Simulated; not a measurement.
System: Hf, space group P6_3/mmc (No. 194).

Structure:
```cif
data_structure
_symmetry_space_group_name_H-M 'P 1'
_symmetry_Int_Tables_number 1
_cell_length_a 3.1967
_cell_length_b 3.1967
_cell_length_c 5.0578
_cell_angle_alpha 90.000
_cell_angle_beta 90.000
_cell_angle_gamma 120.000
_cell_volume 44.76
loop_
_atom_site_label
_atom_site_type_symbol
_atom_site_fract_x
_atom_site_fract_y
_atom_site_fract_z
_atom_site_occupancy
Hf1 Hf 0.33333 0.66667 0.25000 1
Hf2 Hf 0.66667 0.33333 0.75000 1
```

How it was computed, with an electronic-structure code: volume and cell lengths of one structure relaxed by several density functionals; plane waves with PAW datasets, Γ-centred k mesh. All runs: no spin polarisation.

- occupations: Gaussian
- smearing width: 0.1 eV

The space group named is that of the starting cell.

Describe the result: the volume by functional. The cases: PBE+D3(BJ); PBE; LDA.

LDA gives 20.82 Å³/atom, PBE+D3(BJ) 21.84 Å³/atom and PBE 22.53 Å³/atom.

```tsv
functional	volume (Å³/atom)
PBE+D3(BJ)	21.84
PBE	22.53
LDA	20.82
```

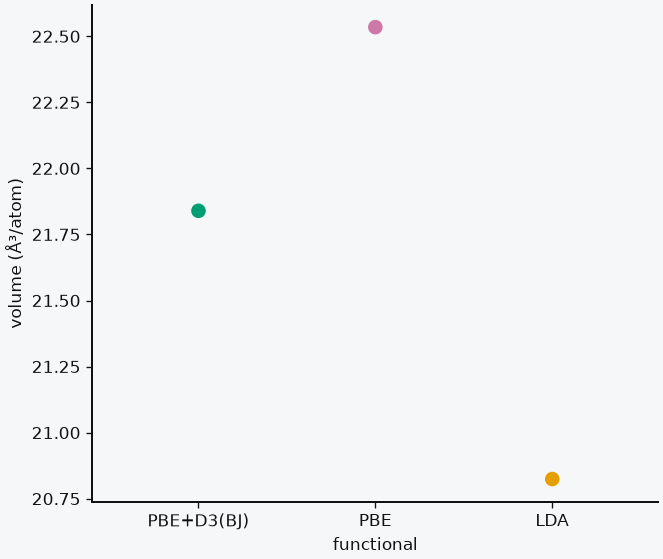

Timing: 3 of the runs behind this (inputs of 2 atoms) needed 24 to 33 s of wall time each, on one thread of AMD EPYC 9R45 (Zen 5) or Arm Neoverse V2. The hosts were shared, so the times are rough. The program was a development build.
